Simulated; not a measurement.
## Single-point calculation, with input and output: ZrSiO4 (part 2 of 2)

The same run, continued: ZrSiO4 (I4₁/amd, 36 atoms in the cell); DFT PBE, scalar-relativistic, plane waves, PAW, no spin polarisation; cutoff 420 eV, 2×2×2 k-mesh, Gaussian smearing of 0.02 eV. The structure derives from a Materials Project entry. It belongs to a series of runs on one base structure; here: the perfect crystal in a cell of 36 atoms.

**Output, continued**
```
  k-point 2: bands = ["-40.0067", "-40.0067", "-40.0066", "-39.9944", "-39.9944", "-39.9944", "-18.2421", "-18.2421", "-18.2414", "-18.2103", "-18.1983", "-18.1983", "-18.1855", "-18.1855", "-18.1851", "-18.0364", "-18.0324", "-18.0324", "-18.0231", "-18.0231", "-18.0191", "-17.9724", "-17.9719", "-17.9719", "-10.7553", "-10.7553", "-10.3725", "-10.3480", "-10.3372", "-10.3372", "-9.6688", "-9.3964", "-9.3964", "-9.3954", "-9.2271", "-9.2271", "-9.1126", "-9.1126", "-9.1079", "-9.0390", "-9.0390", "-9.0197", "-8.8882", "-8.8599", "-8.8599", "-8.7812", "-8.7812", "-8.7585", "0.9234", "0.9234", "0.9622", "1.8182", "1.8448", "1.8448", "2.6556", "2.7718", "2.7718", "2.8402", "2.8864", "2.8864", "3.0532", "3.0532", "3.2584", "3.2584", "3.4185", "3.4185", "3.5951", "3.6057", "3.7473", "3.7784", "4.3300", "4.3300", "4.3322", "4.3322", "4.4701", "4.5921", "4.5921", "4.6566", "4.8209", "4.8209", "5.0292", "5.0309", "5.1411", "5.1411", "5.2737", "5.3249", "5.3249", "5.4269", "5.5072", "5.5242", "5.5242", "5.6966", "5.7933", "5.7933", "5.7994", "5.7994", "5.9365", "6.2010", "6.2010", "6.2244", "6.4948", "6.4949", "6.4949", "6.6113", "6.7157", "6.7157", "6.7801", "6.7983", "6.7983", "6.9047", "6.9047", "6.9349", "6.9457", "6.9457", "7.1457", "7.1457", "7.3846", "7.3846", "7.4965", "7.5341", "12.4976", "12.5504", "12.5504", "12.6933", "12.6933", "12.7221", "13.1408", "13.1408", "13.2731", "13.2731", "13.3783", "13.4502", "13.5865", "13.5865", "13.6611", "13.8575", "13.8575", "14.1094", "14.4419", "14.4453", "14.4453", "14.4746", "14.4746", "14.7847", "14.9259", "14.9259", "15.1629", "15.4125", "15.5936", "15.5936", "16.2150", "16.2150", "16.3453", "17.0162", "17.0162", "17.1697"]
  k-point 3: bands = ["-40.0005", "-40.0005", "-40.0005", "-40.0005", "-40.0005", "-40.0005", "-18.2292", "-18.2292", "-18.2292", "-18.2292", "-18.2200", "-18.2200", "-18.1158", "-18.1158", "-18.1118", "-18.1118", "-18.1118", "-18.1118", "-17.9920", "-17.9920", "-17.9920", "-17.9920", "-17.9919", "-17.9919", "-10.5027", "-10.5027", "-10.3058", "-10.3058", "-10.3058", "-10.3058", "-9.4170", "-9.4170", "-9.4170", "-9.4170", "-9.1209", "-9.1209", "-9.1154", "-9.1154", "-9.0665", "-9.0665", "-9.0665", "-9.0665", "-9.0646", "-9.0646", "-9.0424", "-9.0424", "-9.0424", "-9.0424", "1.7630", "1.7630", "1.8064", "1.8064", "1.8064", "1.8064", "2.9777", "2.9777", "2.9777", "2.9777", "3.0124", "3.0124", "3.1549", "3.1549", "3.3390", "3.3390", "3.3390", "3.3390", "3.4312", "3.4312", "3.6178", "3.6178", "3.6178", "3.6178", "4.3256", "4.3256", "4.3256", "4.3256", "4.4099", "4.4099", "5.0225", "5.0225", "5.0360", "5.0360", "5.0360", "5.0360", "5.2540", "5.2540", "5.2540", "5.2540", "5.2764", "5.2764", "5.8151", "5.8151", "5.8533", "5.8533", "5.8533", "5.8533", "6.1583", "6.1583", "6.1583", "6.1583", "6.4577", "6.4577", "6.5400", "6.5400", "6.5400", "6.5400", "6.7285", "6.7285", "6.7285", "6.7285", "6.7663", "6.7663", "6.8363", "6.8363", "7.1494", "7.1494", "7.2493", "7.2493", "7.2493", "7.2493", "12.3569", "12.3569", "12.3569", "12.3569", "12.3843", "12.3843", "13.3220", "13.3220", "13.3610", "13.3610", "13.4854", "13.4854", "13.4854", "13.4854", "13.7873", "13.7873", "13.7873", "13.7873", "14.6573", "14.6573", "14.7648", "14.7648", "14.7648", "14.7648", "15.8279", "15.8279", "15.8279", "15.8279", "15.9752", "15.9752", "16.2770", "16.2770", "16.6868", "16.6868", "16.6868", "16.6868"]
```

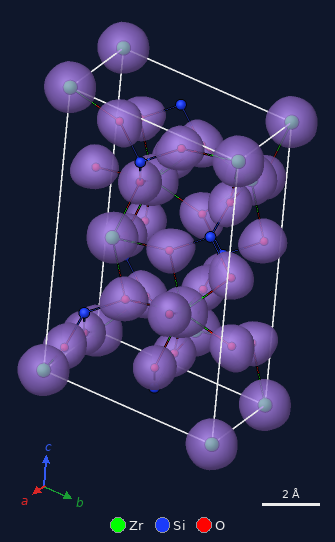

**Figure 1.** Isosurface of the valence electron density at 0.8 e/Å³ (purple), seen slightly off an axis. Sticks mark near contacts. The outline is the calculation cell. At this value the density breaks into separate islands; it holds about 70 % of the electrons treated as valence (semicore included). It is pinched off along the Zr–O (2.15 Å) and Zr–O (2.28 Å) contacts. On the grid the lowest density along these lines, outside the cores, is 1 e/Å³ (Si–O, 1.64 Å), 0.56 e/Å³ (Zr–O, 2.15 Å) and 0.43 e/Å³ (Zr–O, 2.28 Å). The plotted fields are those of the smooth pseudo-waves, so they aren't physical inside the PAW spheres.

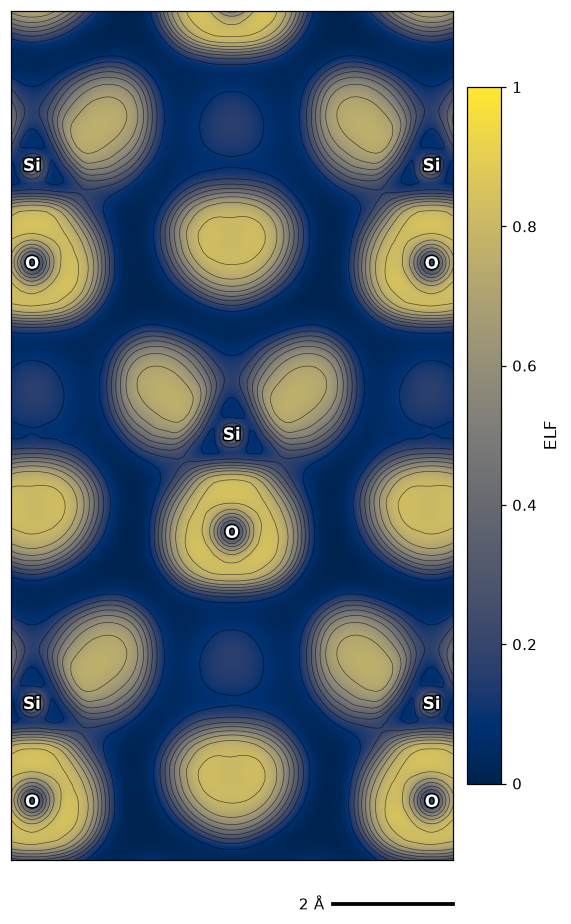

**Figure 2.** ELF on the (011) plane of the calculation cell. Atoms in the plane: Si and O. Si–O (1.64 Å): the ELF peaks at about 0.85 between the atoms (a polar covalent bond).

The run was set up as follows.

**Input file**
```yaml
crystal:
  lattice:
    - [0.0, 6.6775195634, 0.0]
    - [6.6775195634, 0.0, 0.0]
    - [-3.3387597817, -3.3387597817, -9.0352120658]
  atoms:
    - { symbol: Zr, position: [0.0, 0.0, 0.0] }
    - { symbol: Zr, position: [0.6666666667, 0.6666666667, 0.3333333333] }
    - { symbol: Zr, position: [0.3333333333, 0.3333333333, 0.6666666667] }
    - { symbol: Zr, position: [0.75, 0.25, 0.5] }
    - { symbol: Zr, position: [0.4166666667, 0.9166666667, 0.8333333333] }
    - { symbol: Zr, position: [0.0833333333, 0.5833333333, 0.1666666667] }
    - { symbol: Si, position: [0.1666666667, 0.1666666667, 0.3333333333] }
    - { symbol: Si, position: [0.8333333333, 0.8333333333, 0.6666666667] }
    - { symbol: Si, position: [0.5, 0.5, 1.0] }
    - { symbol: Si, position: [0.25, 0.75, 0.5] }
    - { symbol: Si, position: [0.9166666667, 0.4166666667, 0.8333333333] }
    - { symbol: Si, position: [0.5833333333, 0.0833333333, 0.1666666667] }
    - { symbol: O, position: [0.7096850859, 0.8934449824, 0.7868899647] }
    - { symbol: O, position: [0.3763517526, 0.560111649, 0.120223298] }
    - { symbol: O, position: [0.0430184192, 0.2267783157, 0.4535566314] }
    - { symbol: O, position: [0.310111649, 0.9938715455, 0.620223298] }
    - { symbol: O, position: [0.9767783157, 0.6605382121, 0.9535566314] }
    - { symbol: O, position: [0.6434449824, 0.3272048788, 0.2868899647] }
    - { symbol: O, position: [0.310111649, 0.6263517526, 0.620223298] }
    - { symbol: O, position: [0.9767783157, 0.2930184192, 0.9535566314] }
    - { symbol: O, position: [0.6434449824, 0.9596850859, 0.2868899647] }
    - { symbol: O, position: [0.4105382121, 0.2267783157, 0.4535566314] }
    - { symbol: O, position: [0.0772048788, 0.8934449824, 0.7868899647] }
    - { symbol: O, position: [0.7438715455, 0.560111649, 0.120223298] }
    - { symbol: O, position: [0.7732216843, 0.5894617879, 0.5464433686] }
    - { symbol: O, position: [0.439888351, 0.2561284545, 0.879776702] }
    - { symbol: O, position: [0.1065550176, 0.9227951212, 0.2131100353] }
    - { symbol: O, position: [0.3736482474, 0.689888351, 0.379776702] }
    - { symbol: O, position: [0.0403149141, 0.3565550176, 0.7131100353] }
    - { symbol: O, position: [0.7069815808, 0.0232216843, 0.0464433686] }
    - { symbol: O, position: [0.0061284545, 0.689888351, 0.379776702] }
    - { symbol: O, position: [0.6727951212, 0.3565550176, 0.7131100353] }
    - { symbol: O, position: [0.3394617879, 0.0232216843, 0.0464433686] }
    - { symbol: O, position: [0.1065550176, 0.2903149141, 0.2131100353] }
    - { symbol: O, position: [0.7732216843, 0.9569815808, 0.5464433686] }
    - { symbol: O, position: [0.439888351, 0.6236482474, 0.879776702] }
basis:
  ecutwfc: 420
  xc_grid: 2
kpoints:
  mp_grid: { grid: [2, 2, 2], shift: [0.0, 0.0, 0.0] }
hamiltonian:
  xc: pbe
scf:
  occupations: { method: gaussian, width: 0.02 }
output:
  forces: true
  stress: true
  eigenvalues: true
  write_density: true
  write_potential: true
  elf: true
  volumetric_format: npy
```

Run as:
```bash
dft run input.yaml --threads 8 --pin off --max-ram 16384MiB --backend cpu --events-out ev --progress --plain --runs-dir out
```

**Summary**

- outcome: converged
- space group (tolerance 0.01 Å): I4₁/amd (141)
- electrons treated: 240
- free energy: −42589.2741 eV
- Fermi energy: 10.045 eV
- gap on the k-point mesh: 4.62 eV
- pressure: −0.01 GPa
- largest force (length of the vector): 0.018 eV/Å
- hardware: 8 threads of Arm Neoverse V1, 24 GiB of memory available, shared host
- wall time: 4.5 s (CPU time 29 s)
- peak memory: 1.4 GiB
